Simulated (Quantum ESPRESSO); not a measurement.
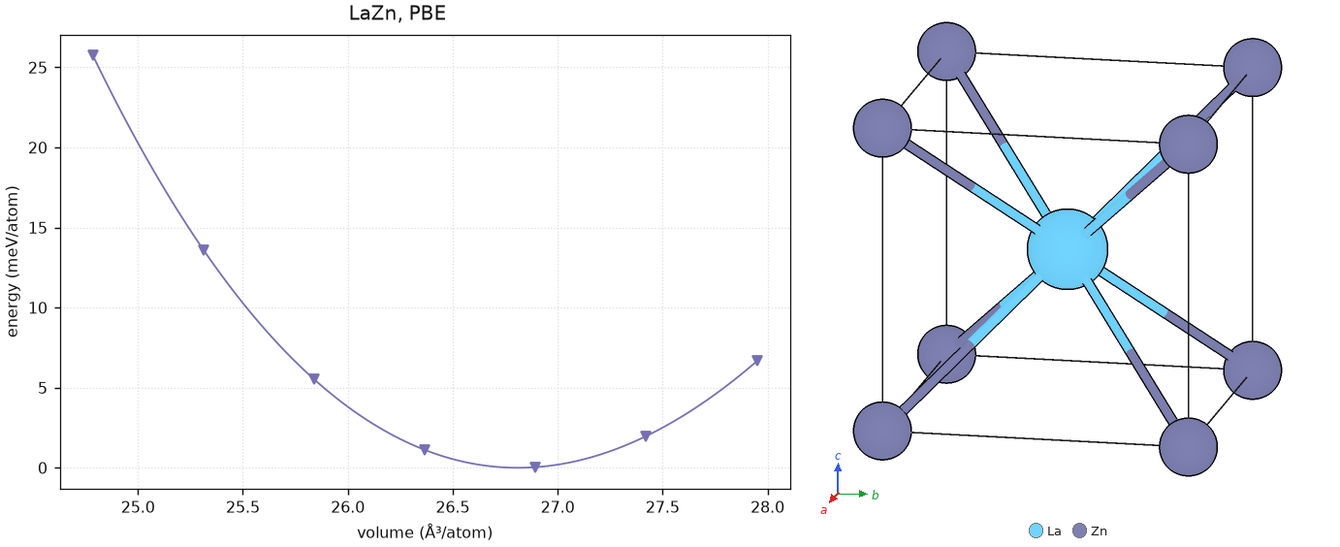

The picture above shows the energy against volume for LaZn, space group Pm-3m (No. 221). The conventional cell is drawn beside the plot.

Starting cell:
```
La Zn
1.0
     3.75000    0.00000    0.00000
     0.00000    3.75000    0.00000
     0.00000    0.00000    3.75000
La Zn
1 1
Direct
  0.50000 0.50000 0.50000
  0.00000 0.00000 0.00000
```

Method: plane-wave DFT, no spin polarisation; energies at scaled volumes of the given cell, shape and fractions fixed, counted from the fit's minimum, third-order Birch-Murnaghan fit (Quantum ESPRESSO 7.5). Level: PBE.

| setting | value |
| --- | --- |
| k mesh | 7×7×7 |
| occupations | Fermi–Dirac |
| smearing width | 0.05 eV |
| potentials | SSSP 1.3 efficiency PBE |
| wave cutoff | 748.3 eV |
| density cutoff | 5987 eV |

This calculation gives: equilibrium volume 26.81 Å³/atom and bulk modulus 47.3 GPa.

Now Zn is replaced by Mg on all its sites, which gives LaMg in the same structure. Predict the effect.

The equilibrium volume rises from 26.81 to 31.40 Å³/atom (+17 %) and the bulk modulus falls from 47.3 to 34.2 GPa (−28 %).

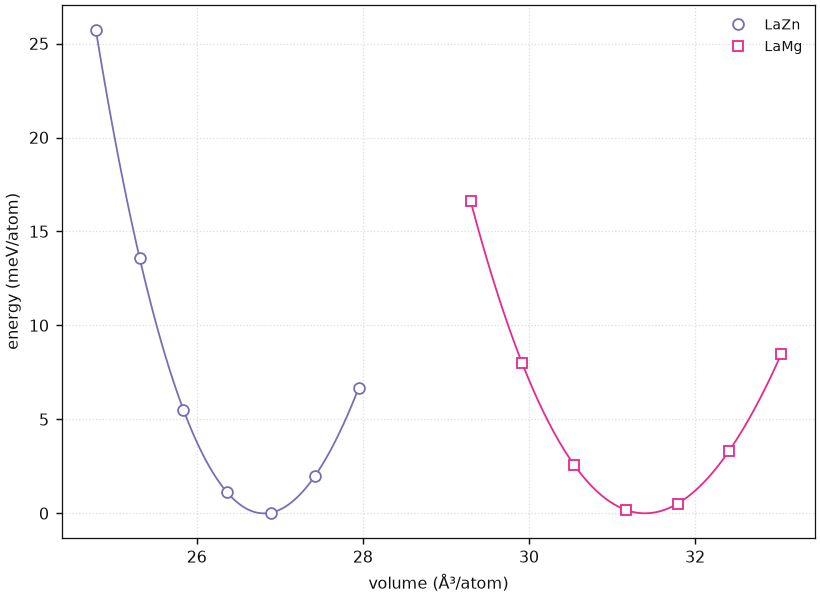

The two results together.

V0 and the bulk modulus come from third-order Birch–Murnaghan fits.

Of two timed runs behind this (PBE equation of state; inputs of 2 atoms), the shorter took 5.5 min of wall time and the longer 11 min, on one thread of Arm Neoverse V1 or Arm Neoverse V2. Launch command: `OMP_NUM_THREADS=1 pw.x -in pw.in > pw.out`. The hosts were shared with other jobs, which can slow a run.
